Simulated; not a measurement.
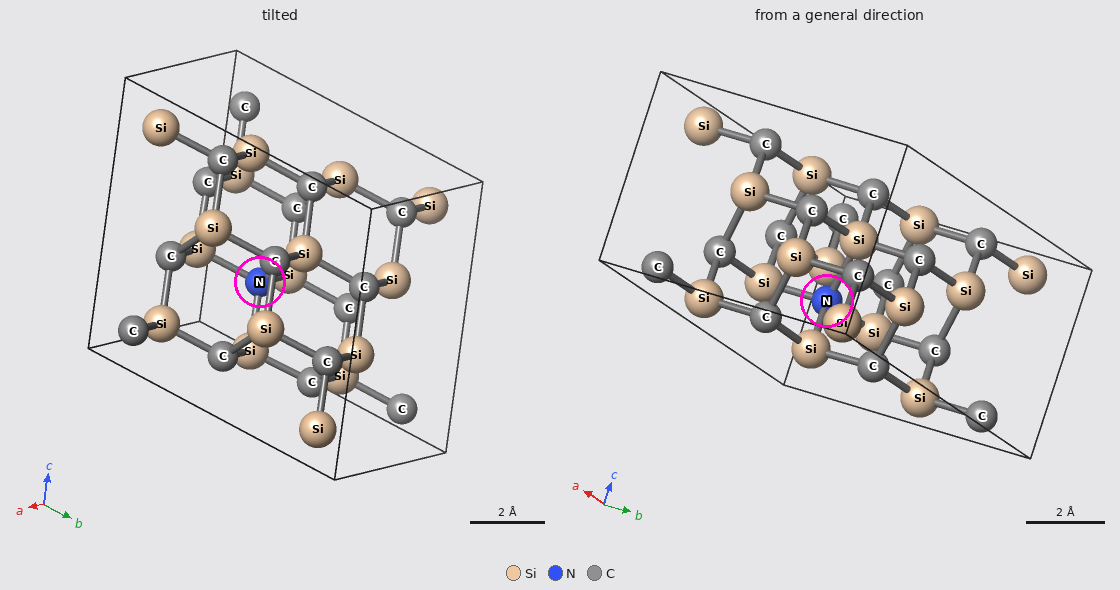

An orthographic ball-and-stick view of the structure, slightly off an axis and from a general direction. The wireframe shows the supercell. The host is SiC, in a cell of 32 sites, and the cell carries a charge of -1. A ring marks the defect's site.

> Where does the cell differ from the host, and how?

Nitrogen on a carbon site (a substitutional impurity). It is bonded to four Si in a tetrahedral arrangement at about 1.9 Å.

The atoms were relaxed in the host's cell with DFT PBE, scalar-relativistic, plane waves, PAW.

Time and hardware: the PBE relaxation behind this (32 atoms in its input) took 2.2 min of wall time on 4 threads of AMD EPYC (Zen 3), with a peak memory of 0.94 GiB. The machine was shared with other jobs. The program was a development build.
